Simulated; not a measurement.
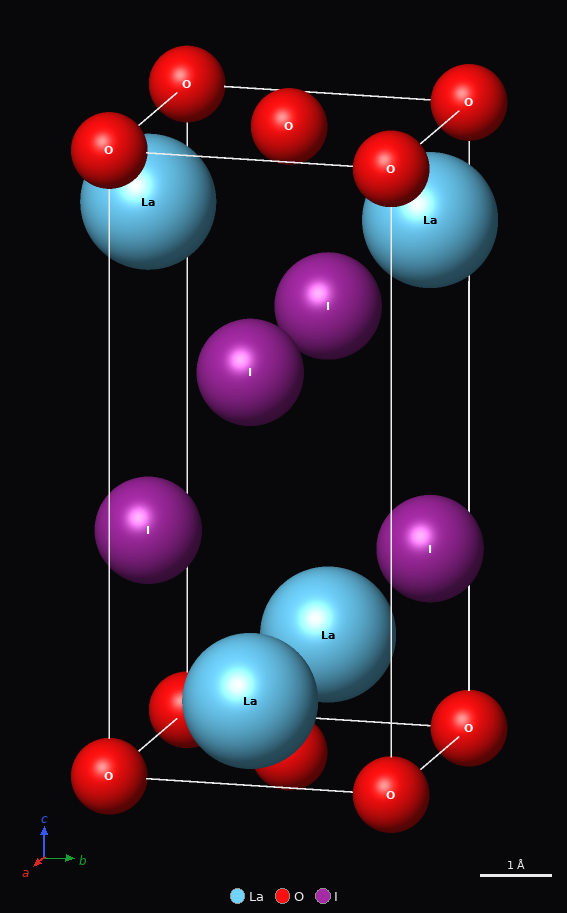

A spheres-only rendering, viewed slightly off an axis. One simulation cell is outlined, and atoms on its boundary appear in each equivalent place.

```
CELL_PARAMETERS angstrom
4.17264 0.00000 0.00000
0.00000 4.17264 0.00000
0.00000 0.00000 9.18908
ATOMIC_POSITIONS crystal
La 0.00000 0.50000 0.13500
La 0.50000 0.00000 0.86500
O 0.00000 0.00000 0.00000
O 0.50000 0.50000 0.00000
I 0.00000 0.50000 0.66000
I 0.50000 0.00000 0.34000
```

All computed values are from the program, DFT, PAW plane waves, r2SCAN. Settings: a plane-wave cutoff of 500 eV, k-point mesh 6×6×3, Fermi-Dirac smearing of 0.1 eV, no spin polarisation.

### Predict the Bader charges.

La +2.07 e; I -0.71 e; O -1.36 e.

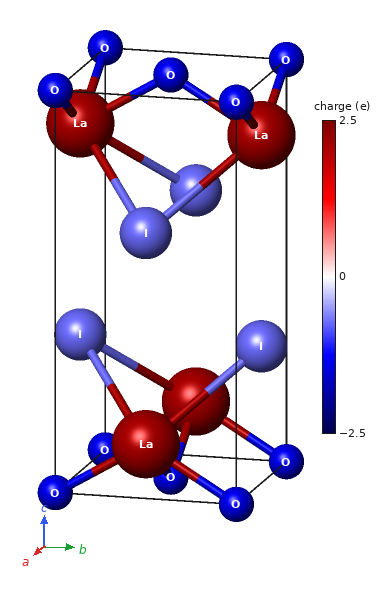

The atoms coloured by those charges.

The structure is a structure as deposited in the Crystallography Open Database, scaled to 102.1 % of the listed volume; no relaxation was done. The program was used for an electronic-structure calculation on it.

At this level of theory the cell isn't at rest (force components up to 0.8 eV/Å), so its distances can differ from those at equilibrium, the more so the softer the solid.

Time and hardware: the run behind this (6 atoms in its input) took 36 s of wall time on one thread (processor not recorded). The program was a development build.
